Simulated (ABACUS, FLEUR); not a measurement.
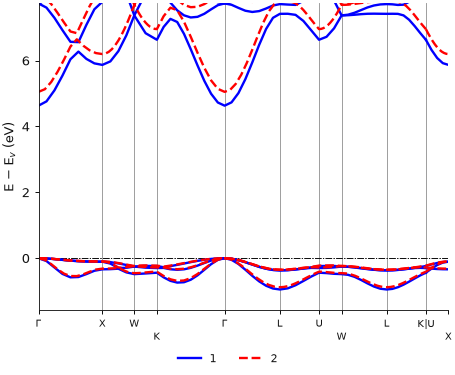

Band structures of rocksalt RbCl, space group Fm-3m (No. 225), 2 atoms in the primitive cell (cubic a = 6.548 Å), by two methods on the same cell. Each is counted from its own valence-band top.

> Which curve is which? The methods: PBE (ABACUS), LDA (von Barth-Hedin) (FLEUR).

1 is LDA (von Barth-Hedin) (FLEUR); 2 is PBE (ABACUS). LDA (von Barth-Hedin) (FLEUR) gives a gap of 4.63 eV along the path and PBE (ABACUS) gives a gap of 5.05 eV along the path.

Settings. LDA (von Barth-Hedin) (FLEUR): LDA (von Barth-Hedin), all-electron, collinear spin, ferromagnetic start that ends with little or no moment, no spin-orbit coupling, 7×7×7 k mesh, Fermi-Dirac smearing of 0.05 eV (FLEUR). PBE (ABACUS): PseudoDojo NC SR 0.5 PBE standard, no spin polarisation, no spin-orbit coupling, 789 eV cutoff, Fermi-Dirac smearing of 0.05 eV (ABACUS).

The two runs differ in program as well. LDA, GGA and most meta-GGA functionals understate gaps. PBE (ABACUS): the density is read from an earlier self-consistent run, whose mesh may be coarse.

Wall times with 2 atoms in the input: FLEUR, 40 s on one thread of Intel Xeon 6975P-C (Granite Rapids). The times give a sense of scale. The hosts were shared, so the times are rough.
